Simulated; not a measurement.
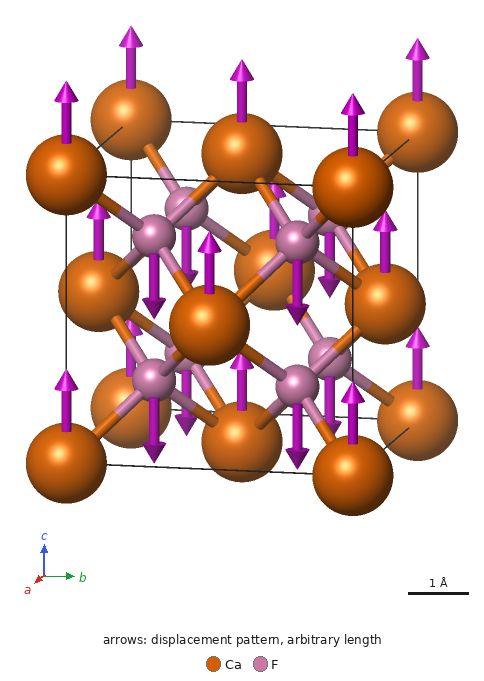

One vibrational mode of crystalline CaF2 relaxed at 50 GPa at the zone centre. The purple arrows give the relative displacements of the atoms. The picture is a ball-and-stick view of the conventional cell (4 times the calculation's cell), seen slightly off an axis. Lengths and directions refer to the drawn axes.

All numbers below come from an electronic-structure code, DFT PBEsol, scalar-relativistic, plane waves, PAW.

The input:
```yaml
crystal:
  lattice:
    - [0.0, 2.4559365541, 2.4559365541]
    - [2.4559365541, 0.0, 2.4559365541]
    - [2.4559365541, 2.4559365541, 0.0]
  atoms:
    - { symbol: Ca, position: [0.0, 0.0, 0.0] }
    - { symbol: F, position: [0.25, 0.25, 0.25] }
    - { symbol: F, position: [0.75, 0.75, 0.75] }
basis:
  ecutwfc: 420
kpoints:
  mp_grid: { grid: [8, 8, 8] }
hamiltonian:
  xc: pbesol
scf:
  occupations: { method: fixed }
output:
  eigenvalues: true
phonons:
  method: dfpt
  dielectric: true
  rigid_motions: translations
  eigenvectors: true
```

Command:
```bash
dft run input.yaml --threads 1 --pin off --max-ram 3072MiB --backend cpu --events-out ev --progress --plain --runs-dir out
```

Frequencies are those without the non-analytic (LO–TO) term.

Describe the mode and give its frequency.

Answer. This is the T₁u mode (triply degenerate; one member of the set is drawn) at 58.1 meV, the lowest optical level, infrared-active by symmetry. The F sublattice moves against the Ca sublattice, along c; the kinetic energy is shared as F 51 %, Ca 49 %. Its infrared intensity is 22 (D/Å)²/amu for the set. The value is the transverse one; the longitudinal partner lies at 651 cm⁻¹.

Timing: the PBEsol phonon run behind this needed 17 s on one thread of Intel Xeon at 2.7 GHz, with a peak memory of 0.49 GiB. The host was shared with other jobs. The program was a development build.
